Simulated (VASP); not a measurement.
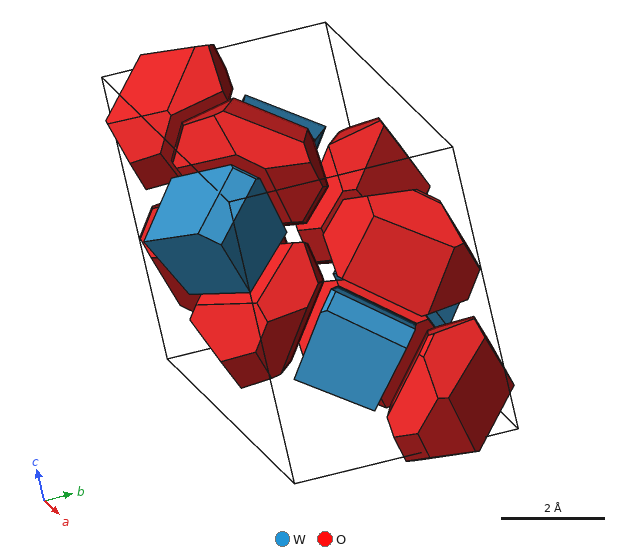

Computed Voronoi cells of the atoms in the unit cell of WO₂ (space group P2_1/c (No. 14), a = 5.563 Å, b = 4.899 Å, c = 5.664 Å, α = 90.00°, β = 120.44°, γ = 90.00°), coloured by the element inside, shrunk a little to part them. Source: an entry of the Crystallography Open Database, as set up for an electronic-structure calculation.

```json
{"site": "W", "Wyckoff": "4e", "x": "0.7691", "y": "0.4912", "z": "0.2838"}
{"site": "O1", "Wyckoff": "4e", "x": "0.6099", "y": "0.1981", "z": "0.4084"}
{"site": "O2", "Wyckoff": "4e", "x": "0.8862", "y": "0.7212", "z": "0.6207"}
```

### Rank the elements by the mean volume of their Voronoi cells.

O: 12.6 Å³ per atom, 76 % of the volume; W: 8.1 Å³ per atom, 24 % of the volume. The partition uses no radii, so it reflects positions alone and not ionic sizes.

The PBE single point behind this (12 atoms in its input) needed 11 min (wall time) on one MPI rank of Intel Xeon Platinum 8375C (Ice Lake). Launch command: `mpirun -np 1 vasp_std > vasp.out`. The host was shared with other jobs.
